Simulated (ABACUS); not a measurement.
## ZrSe2: band-structure run (part 1 of 2)

- system: ZrSe2 (P-3m1, 3 atoms in the cell)
- method: Kohn-Sham DFT of a periodic cell, PBE, SPMS ONCV 1.0 PBE, no spin polarisation (ABACUS 3.10.1)

The structure derives from an entry of the Crystallography Open Database.

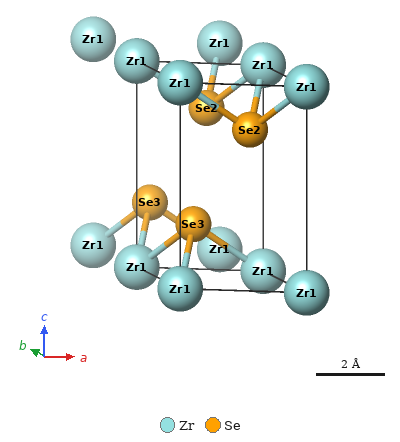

*The structure (ball-and-stick view of the cell of the calculation, repeated 1 × 2 × 1, seen slightly off an axis; atoms are numbered from 1 in the order of the input).*

Near neighbours in the crystal (not all of them lie inside the picture): Zr has 6 Se at 2.68 Å; Se has 3 Zr at 2.68 Å.

**The input**
```
INPUT_PARAMETERS
suffix              ZrSe2
calculation         scf
basis_type          lcao
pseudo_dir          ./
orbital_dir         ./
symmetry            1
dft_functional      pbe
ecutwfc             100
pseudo_rcut         10
nspin               1
nbands              33
ks_solver           genelpa
smearing_method     fd
smearing_sigma      0.00367493
scf_thr             1e-07
scf_nmax            100
mixing_type         broyden
mixing_beta         0.7
cal_force           1
cal_stress          1
out_mul             1
out_chg             1
```

**File STRU**
```
ATOMIC_SPECIES
Zr 91.2240 40_Zr_12_2.0_2.5_pbe_n_v1.0.upf
Se 78.9710 34_Se_16_1.9_2.1_pbe_n_v1.0.upf

NUMERICAL_ORBITAL
Zr_confined-atom_8au_4s3p3d1f.orb
Se_confined-atom_7au_3s3p3d1f.orb

LATTICE_CONSTANT
1.8897261246

LATTICE_VECTORS
3.7980000000 0.0000000000 0.0000000000
-1.8990000000 3.2891644836 0.0000000000
0.0000000000 0.0000000000 6.1920000000

ATOMIC_POSITIONS
Direct

Zr
0.0
1
0.0000000000 0.0000000000 0.0000000000 1 1 1

Se
0.0
2
0.6666666667 0.3333333333 0.7500000000 1 1 1
0.3333333333 0.6666666667 0.2500000000 1 1 1
```

**File KPT**
```
K_POINTS
0
Gamma
7 7 5 0 0 0
```

Machine: 4 threads of AMD EPYC (Zen 5), 16 GiB of memory available, shared host.

Launch command:
```bash
OMP_NUM_THREADS=1 mpirun -np 4 abacus > log
```

**Log**
```
ABACUS v3.10.1

               Atomic-orbital Based Ab-initio Computation at UStc

 ------------------------------------------------------------------------------------

 READING GENERAL INFORMATION
                           global_out_dir = OUT.ZrSe2/
                           global_in_card = INPUT
                               pseudo_dir = ./
                              orbital_dir = ./
                                    DSIZE = 4
                                    GSIZE = 1

 READING UNITCELL INFORMATION
                                    ntype = 2
                  lattice constant (Bohr) = 1.88973
              lattice constant (Angstrom) = 1

 READING ATOM TYPE 1
                               atom label = Zr
                      L=0, number of zeta = 4
                      L=1, number of zeta = 3
                      L=2, number of zeta = 3
                      L=3, number of zeta = 1
             number of atom for this type = 1

 READING ATOM TYPE 2
                               atom label = Se
                      L=0, number of zeta = 3
                      L=1, number of zeta = 3
                      L=2, number of zeta = 3
                      L=3, number of zeta = 1
             number of atom for this type = 2

                        TOTAL ATOM NUMBER = 3
DIRECT COORDINATES
    atom                   x                   y                   z     mag                  vx                  vy                  vz
taud_Zr1            0.0000000000        0.0000000000        0.0000000000  0.0000        0.0000000000        0.0000000000        0.0000000000
taud_Se1            0.6666666667        0.3333333333        0.7500000000  0.0000        0.0000000000        0.0000000000        0.0000000000
taud_Se2            0.3333333333        0.6666666667        0.2500000000  0.0000        0.0000000000        0.0000000000        0.0000000000

                          Volume (Bohr^3) = 521.997
                             Volume (A^3) = 77.3519

 Lattice vectors: (Cartesian coordinate: in unit of a_0)
               +3.798                  +0                  +0
               -1.899            +3.28916                  +0
                   +0                  +0              +6.192
 Reciprocal vectors: (Cartesian coordinate: in unit of 2 pi/a_0)
            +0.263296           +0.152014                  -0
                   -0           +0.304029                  -0
                   +0                  -0           +0.161499
 The esolver type has been set to : ksdft_lcao

                PAO radial cut off (Bohr) = 10

 Read in pseudopotential file is 40_Zr_12_2.0_2.5_pbe_n_v1.0.upf
                     pseudopotential type = NC
          exchange-correlation functional = PBE
                 nonlocal core correction = 1
                        valence electrons = 12
                                     lmax = 2
                           number of zeta = 4
                     number of projectors = 6
                           L of projector = 0
                           L of projector = 0
                           L of projector = 1
                           L of projector = 1
                           L of projector = 2
                           L of projector = 2
                PAO radial cut off (Bohr) = 10

 Read in pseudopotential file is 34_Se_16_1.9_2.1_pbe_n_v1.0.upf
                     pseudopotential type = NC
          exchange-correlation functional = PBE
                 nonlocal core correction = 1
                        valence electrons = 16
                                     lmax = 2
                           number of zeta = 3
                     number of projectors = 6
                           L of projector = 0
                           L of projector = 0
                           L of projector = 1
                           L of projector = 1
                           L of projector = 2
                           L of projector = 2
     initial pseudo atomic orbital number = 28

 SETUP THE ELECTRONS NUMBER
            electron number of element Zr = 12
      total electron number of element Zr = 12
            electron number of element Se = 16
      total electron number of element Se = 32
            AUTOSET number of electrons:  = 44
                           occupied bands = 22
                                   NLOCAL = 103
                                   NBANDS = 33
                                   NBANDS = 33
                                   NLOCAL = 103

%%%%%%%%%%%%%%%%%%%%%%%%%%%%%%%%%%%%%%%%%%%%%%%%%%%%%%%%%%%%%%%%%%%%%%%%%%%%%%%%%%%%%%%%%%%%%%%%%%%%%%%%%%
 Warning: the number of valence electrons in pseudopotential > 4 for Zr: [Kr] 4d2 5s2
 Warning: the number of valence electrons in pseudopotential > 6 for Se: [Ar] 3d10 4s2 4p4
 Pseudopotentials with additional electrons can yield (more) accurate outcomes, but may be less efficient.
 If you're confident that your chosen pseudopotential is appropriate, you can safely ignore this warning.
%%%%%%%%%%%%%%%%%%%%%%%%%%%%%%%%%%%%%%%%%%%%%%%%%%%%%%%%%%%%%%%%%%%%%%%%%%%%%%%%%%%%%%%%%%%%%%%%%%%%%%%%%%

 SETUP THE PLANE WAVE BASIS
 energy cutoff for charge/potential (unit:Ry) = 400
            fft grid for charge/potential = [ 45, 45, 75 ]
                        fft grid division = [ 5, 5, 5 ]
        big fft grid for charge/potential = [ 9, 9, 15 ]
                                     nbxx = 324
                                     nrxx = 40500

 SETUP PLANE WAVES FOR CHARGE/POTENTIAL
                    number of plane waves = 70503
                         number of sticks = 1417

 PARALLEL PW FOR CHARGE/POTENTIAL
     PROC   COLUMNS(POT)             PW
        1            354          17628
        2            355          17629
        3            354          17624
        4            354          17622
 --------------- sum -------------------
        4           1417          70503
                            number of |g| = 3048
                                  max |g| = 36.1805
                                  min |g| = 0

----------- Double Check Mixing Parameters Begin ------------
mixing_type: broyden
mixing_beta: 0.7
mixing_gg0: 1
mixing_gg0_min: 0.1
mixing_ndim: 8
----------- Double Check Mixing Parameters End ------------

 LATTICE VECTORS: (CARTESIAN COORDINATE: IN UNIT OF A0)
               +3.798                  +0                  +0
               -1.899            +3.28916                  +0
                   +0                  +0              +6.192
                       right hand lattice = 1
                                   NORM_A = 3.798
                                   NORM_B = 3.798
                                   NORM_C = 6.192
                           ALPHA (DEGREE) = 90
                           BETA  (DEGREE) = 90
                           GAMMA (DEGREE) = 120

 The lattice vectors have been changed (STRU_SIMPLE.cif)

(for optimal symmetric configuration:)
                             BRAVAIS TYPE = 4
                     BRAVAIS LATTICE NAME = 04. Hexagonal cell
                                    ibrav = 4
                                    IBRAV = 4
                                  BRAVAIS = HEXAGONAL CELL
                       LATTICE CONSTANT A = 3.798
                                C/A RATIO = 1.63033
Original cell was already a primitive cell.
                        ROTATION MATRICES = 24
              PURE POINT GROUP OPERATIONS = 12
                   SPACE GROUP OPERATIONS = 12
                                       C2 = 3
                                       C3 = 2
                                       C4 = 0
                                       C6 = 0
                                       S1 = 3
                                       S3 = 0
                                       S4 = 0
                                       S6 = 2
                              POINT GROUP = D_3d
                                       C2 = 3
                                       C3 = 2
                                       C4 = 0
                                       C6 = 0
                                       S1 = 3
                                       S3 = 0
                                       S4 = 0
                                       S6 = 2
               POINT GROUP IN SPACE GROUP = D_3d

 SETUP K-POINTS
                                    nspin = 1
                   Input type of k points = Monkhorst-Pack(Gamma)
                                   nkstot = 245
                       right hand lattice = 1
(for reciprocal lattice: )
                             BRAVAIS TYPE = 4
                     BRAVAIS LATTICE NAME = 04. Hexagonal cell
                                    ibrav = 4
                       right hand lattice = 1
(for k-lattice: )
                             BRAVAIS TYPE = 4
                     BRAVAIS LATTICE NAME = 04. Hexagonal cell
                                    ibrav = 4
                       right hand lattice = 1
                        ROTATION MATRICES = 24
                               nkstot_ibz = 32
K-POINTS REDUCTION ACCORDING TO SYMMETRY
     IBZ    DIRECT_X    DIRECT_Y    DIRECT_Z  WEIGHT  ibz2bz
       1  0.00000000  0.00000000  0.00000000  0.0041       0
       2 -0.14285714  0.14285714  0.00000000  0.0245       1
       3 -0.28571429  0.28571429  0.00000000  0.0245       2
       4 -0.42857143  0.42857143  0.00000000  0.0245       3
       5 -0.14285714  0.28571429  0.00000000  0.0245       8
       6 -0.28571429  0.42857143  0.00000000  0.0490       9
       7  0.42857143  0.42857143  0.00000000  0.0245      10
       8  0.42857143  0.28571429  0.00000000  0.0245      16
       9  0.00000000  0.00000000  0.20000000  0.0082      49
      10 -0.14285714  0.14285714  0.20000000  0.0245      50
      11 -0.28571429  0.28571429  0.20000000  0.0245      51
      12 -0.42857143  0.42857143  0.20000000  0.0245      52
      13  0.42857143 -0.42857143  0.20000000  0.0245      53
      14  0.28571429 -0.28571429  0.20000000  0.0245      54
      15  0.14285714 -0.14285714  0.20000000  0.0245      55
      16 -0.14285714  0.28571429  0.20000000  0.0490      57
      17 -0.28571429  0.42857143  0.20000000  0.0490      58
      18  0.42857143  0.42857143  0.20000000  0.0490      59
      19  0.42857143 -0.28571429  0.20000000  0.0490      60
      20  0.42857143  0.28571429  0.20000000  0.0490      65
      21  0.00000000  0.00000000  0.40000000  0.0082      98
      22 -0.14285714  0.14285714  0.40000000  0.0245      99
      23 -0.28571429  0.28571429  0.40000000  0.0245     100
      24 -0.42857143  0.42857143  0.40000000  0.0245     101
      25  0.42857143 -0.42857143  0.40000000  0.0245     102
      26  0.28571429 -0.28571429  0.40000000  0.0245     103
      27  0.14285714 -0.14285714  0.40000000  0.0245     104
      28 -0.14285714  0.28571429  0.40000000  0.0490     106
      29 -0.28571429  0.42857143  0.40000000  0.0490     107
      30  0.42857143  0.42857143  0.40000000  0.0490     108
[... 2 further k points ...]

                               nkstot now = 32
[... K-POINTS DIRECT COORDINATES: 32 rows ...]

           k-point number in this process = 32
       minimum distributed K point number = 32
[... stars of the k points ...]

[... K-POINTS CARTESIAN COORDINATES: 32 rows ...]

[... K-POINTS DIRECT COORDINATES: 32 rows ...]

 SETUP PLANE WAVES FOR WAVE FUNCTIONS
     energy cutoff for wavefunc (unit:Ry) = 100
              fft grid for wave functions = [ 45, 45, 75 ]
                    number of plane waves = 11093
                         number of sticks = 421

 PARALLEL PW FOR WAVE FUNCTIONS
     PROC   COLUMNS(POT)             PW
        1            105           2773
        2            105           2773
        3            106           2776
        4            105           2771
 --------------- sum -------------------
        4            421          11093

 SET NONLOCAL PSEUDOPOTENTIAL PROJECTORS
 SET NONLOCAL PSEUDOPOTENTIAL PROJECTORS
 max number of nonlocal projetors among all species is 6

 -------------------------------------------
 SELF-CONSISTENT
 -------------------------------------------

 SETUP SEARCHING RADIUS FOR PROGRAM TO SEARCH ADJACENT ATOMS
                  longest orb rcut (Bohr) = 8
   longest nonlocal projector rcut (Bohr) = 2.54
                     search radius (Bohr) = 21.1
              searching radius is (Bohr)) = 21.1
         searching radius unit is (Bohr)) = 1.89
                         PeriodicBoundary = 1
                        Radius(unit:lat0) = 11.2
                                   glayer = [ 5, 5, 3 ]
                             glayer_minus = [ 4, 4, 2 ]

Find the coordinate range of the input atom(unit:lat0).
                                  min_tau = [ -22.8, -13.2, -12.4 ]
                                  max_tau = [ 24.7, 15.3, 17 ]
                                BoxNumber = [ 9, 9, 5 ]

 SETUP EXTENDED REAL SPACE GRID FOR GRID INTEGRATION
                          real space grid = [ 45, 45, 75 ]
                 big cell numbers in grid = [ 9, 9, 15 ]
             meshcell numbers in big cell = [ 5, 5, 5 ]
                        extended fft grid = [ 12, 12, 11 ]
                dimension of extened grid = [ 34, 34, 38 ]
                            UnitCellTotal = 75
              Atom number in sub-FFT-grid = 3
    Local orbitals number in sub-FFT-grid = 103
                                ParaV.nnr = 91380
                                 init_chg = atomic

 LCAO ALGORITHM --------------- ION=   1  ELEC=   1--------------------------------

 Density error is 0.0445510519199
----------------------------------------------------------
     Energy           Rydberg                 eV
----------------------------------------------------------
 E_KohnSham     -561.4776710156      -7639.2956255814
 E_Harris       -559.2448158760      -7608.9160728750
 E_Fermi        0.6911635960         9.4037631552
----------------------------------------------------------

 LCAO ALGORITHM --------------- ION=   1  ELEC=   2--------------------------------

 Density error is 0.0236948224123
----------------------------------------------------------
     Energy           Rydberg                 eV
----------------------------------------------------------
 E_KohnSham     -561.4831268129      -7639.3698555116
 E_Harris       -561.8426417611      -7644.2613073243
 E_Fermi        0.6958579576         9.4676332217
----------------------------------------------------------

 LCAO ALGORITHM --------------- ION=   1  ELEC=   3--------------------------------

 Density error is 0.0152534664671
----------------------------------------------------------
     Energy           Rydberg                 eV
----------------------------------------------------------
 E_KohnSham     -561.5033609783      -7639.6451554553
 E_Harris       -561.2540843096      -7636.2535723835
 E_Fermi        0.7044022579         9.5838843913
----------------------------------------------------------

 LCAO ALGORITHM --------------- ION=   1  ELEC=   4--------------------------------

 Density error is 0.00310499319015
----------------------------------------------------------
     Energy           Rydberg                 eV
```
